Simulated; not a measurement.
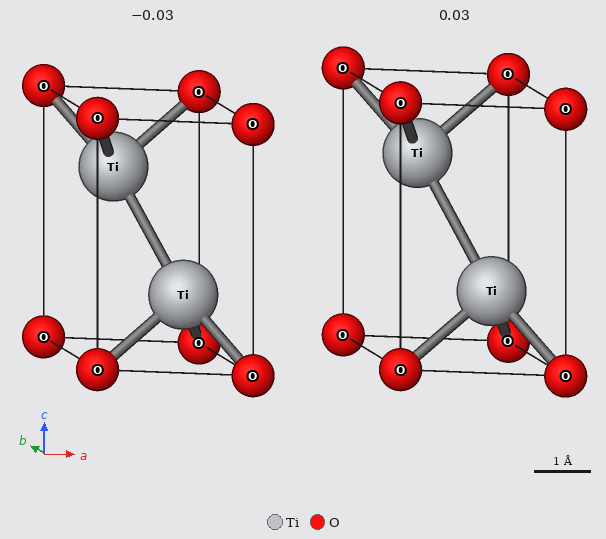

Crystalline Ti₂O (set up in P-3m1), under equal strain along all axes (cell held, atoms relaxed), with energies (extrapolated to zero smearing) counted from the relaxed crystal, which is the row at zero. The picture shows the first and the last member. The picture is a ball-and-stick view of the cell of the calculation, seen slightly off an axis.

Computed with an electronic-structure code: DFT r2SCAN, scalar-relativistic, plane waves, PAW. Settings: plane-wave cutoff 500 eV; k-point mesh 24 × 24 × 12; occupations gaussian; smearing width 0.1 eV; no spin polarisation; atoms relaxed in a fixed cell; force threshold 0.008 eV/Å.

```json
{"strain": "−0.03", "energy (meV/atom)": "66.57", "a (Å)": "2.863", "c (Å)": "4.670"}
{"strain": "−0.02", "energy (meV/atom)": "?", "a (Å)": "?", "c (Å)": "?"}
{"strain": "−0.01", "energy (meV/atom)": "6.90", "a (Å)": "2.922", "c (Å)": "4.766"}
{"strain": "0.0", "energy (meV/atom)": "0.00", "a (Å)": "2.951", "c (Å)": "4.814"}
{"strain": "0.01", "energy (meV/atom)": "6.56", "a (Å)": "2.981", "c (Å)": "4.862"}
{"strain": "0.02", "energy (meV/atom)": "25.33", "a (Å)": "3.010", "c (Å)": "4.910"}
{"strain": "0.03", "energy (meV/atom)": "55.16", "a (Å)": "3.040", "c (Å)": "4.958"}
```

### Estimate the missing row from the others, and compare with the calculation.

A parabola through three neighbouring rows (−0.03, −0.01, 0.0) gives, with Lagrange weights, (0.3333)(66.57) + (1.0000)(6.90) + (−0.3333)(0.00) = 29.09 meV/atom. The calculation gives 28.61 meV/atom (a = 2.892 Å, c = 4.718 Å). The estimate is 0.48 meV/atom too high. From the first member to the last: Ti–Ti 2.705 → 2.903 Å, Ti–Ti 2.863 → 3.040 Å, Ti–Ti 3.021 → 3.175 Å.

The whole series:

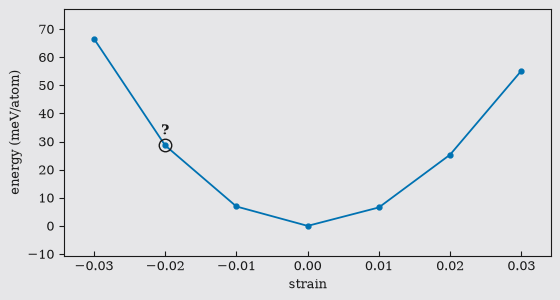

Whether another phase lies lower wasn't checked.

Wall time of the runs with 3 atoms in the input, where recorded: r2SCAN single point, 30 s on one thread of Intel Xeon Platinum 8488C (Sapphire Rapids); r2SCAN relaxation (6 runs), 85 s to 1.8 min each on one thread of Intel Xeon 6975P-C (Granite Rapids). Launch command: `dft run input.yaml --threads 1 --pin off --max-ram 2560MiB --backend cpu --events-out ev --progress --plain --runs-dir out`. The times give a sense of scale, and aren't a controlled comparison. The hosts were shared, so the times are rough. The program was a development build.
